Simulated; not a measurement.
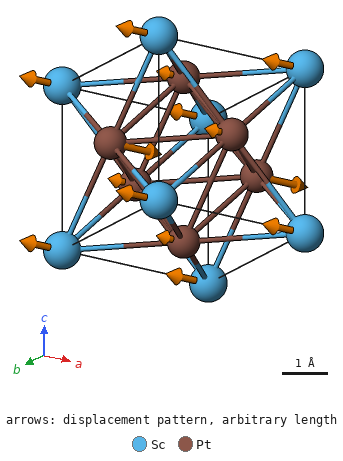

Normal modes of crystalline ScPt3, space group Pm-3m (No. 221), at the zone centre. The optical levels lie at 128 (×3), 166 (×3), 238 (×3) cm⁻¹. One mode is drawn. The orange arrows are the displacements of the atoms (eigenvector over the root of the mass), of arbitrary overall length and sign. Style: ball-and-stick. Shown: the cell of the calculation, from a free direction.

The calculation used DFT LDA, scalar-relativistic, plane waves, PAW. Set-up: plane-wave cutoff 420 eV; k-point mesh 10 × 10 × 10; occupations fermi dirac; smearing width 0.15 eV; no spin polarisation.

The frequencies depend somewhat on the k-mesh and the smearing.

> Which of these frequencies is the drawn mode's?

The level at 166 cm⁻¹. This is the T₁u mode (triply degenerate; one member of the set is drawn), optical level 2 of 3, counted from below, infrared-active by symmetry. All motion is along a; the kinetic energy is shared as Pt 91 %, Sc 9 %. In this calculation the crystal has no gap, so free carriers would screen its infrared response.

A run of the LDA phonon calculation behind this took 4 min of wall time on one thread of Arm Neoverse V1, with a peak memory of 1.6 GiB. The command was `dft run input.yaml --threads 1 --pin off --max-ram 3072MiB --backend cpu --events-out ev --progress --plain --runs-dir out`. The host was shared, and the program was a development build.
